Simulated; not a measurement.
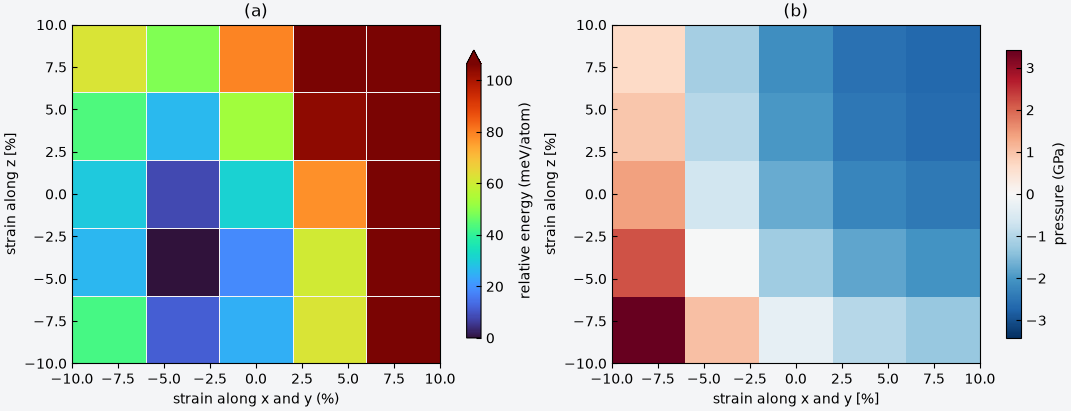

CsCl (Fm-3m, No. 225; 2 atoms in the cell). The cell is strained homogeneously, by one strain along x and y and another along z, with fractional coordinates fixed (x, y and z along the cube axes). First axis: strain along x and y. Second axis: strain along z. The scan uses a 5 × 5 grid. Points are written as (first, second). Energies: meV/atom, counted from the lowest grid point. The reference cell is the one listed in the database, not relaxed at this level. Level of theory: DFT LDA, scalar-relativistic, plane waves, PAW. Settings: cutoff 420 eV, k-mesh 6×6×6, gaussian smearing 0.05 eV, no spin polarisation.

Panel (a) is the energy and panel (b) the computed pressure on the same grid.

Drawn: one coloured cell a grid point, one colour for all values above the top of the scale.

Q: How does the pressure vary over the map, and what is it at the lowest grid point?

A: It runs from −2.7 GPa at (8 %, 8 %) to 3.4 GPa at (−8 %, −8 %). At the lowest grid point, (−4 %, −4 %), it is 0.0 GPa.

```csv
"strain along z ↓, strain along x and y →",−8,−4,0,4,8
8,0.7,−1.2,−2.1,−2.6,−2.7
4,0.9,−1.0,−2.0,−2.5,−2.6
0,1.4,−0.6,−1.7,−2.2,−2.4
−4,2.2,0.0,−1.2,−1.8,−2.0
−8,3.4,1.0,−0.3,−1.0,−1.3
```
